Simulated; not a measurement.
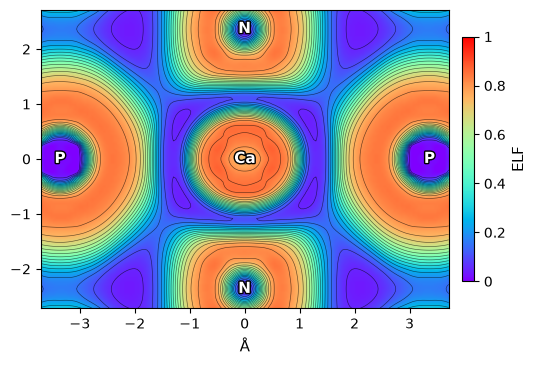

Figure 1: Ca$_{3}$PN. ELF on the (100) plane of the conventional cell.

Space group Cmmm; changed on purpose from its base cell (strain -0.0100 x Voigt [0, 0, 0, 0, 0, 1], atoms carried along).

Method: DFT PBE, scalar-relativistic, plane waves, PAW.

Core electrons are frozen (PAW), and the valence fields are smoothed inside the atomic spheres.

Input

```
crystal:
  lattice:
    - [4.73, -0.02365, 0.0]
    - [-0.02365, 4.73, 0.0]
    - [0.0, 0.0, 4.73]
  atoms:
    - { symbol: Ca, position: [0.0, 0.5, 0.5] }
    - { symbol: Ca, position: [0.5, 0.0, 0.5] }
    - { symbol: Ca, position: [0.5, 0.5, 0.0] }
    - { symbol: P, position: [0.0, 0.0, 0.0] }
    - { symbol: "N", position: [0.5, 0.5, 0.5] }
basis:
  ecutwfc: 420
kpoints:
  mp_grid: { grid: [6, 6, 6] }
hamiltonian:
  xc: pbe
scf:
  occupations: { method: gaussian, width: 0.05 }
output:
  forces: true
  stress: true
  eigenvalues: true
  write_density: true
  write_potential: true
  elf: true
  volumetric_format: npy
```

Launched as:

```sh
dft run input.yaml --threads 1 --pin off --max-ram 1228MiB --backend cpu --events-out ev --progress --plain --runs-dir out
```

Below, planes, directions and counts refer to the conventional cell (a = 6.66 Å, b = 6.72 Å, c = 4.73 Å, α = 90.00°, β = 90.00°, γ = 90.00°).

What does the map show?

Answer. The section cuts through Ca, P and N sites.
Ca–N (2.37 Å): the ELF peaks at about 0.80 in the valence shell of N, 0.7 Å from its nucleus, and is about 0.15 at the midpoint: an ionic contact with no shared pair.
The features right at Ca lie inside the PAW spheres, where the map follows smoothed inner orbitals and isn't to be read closely.

The PBE single point behind this (5 atoms in its input) took 6.1 s on one thread (processor not recorded). The program was a development build.
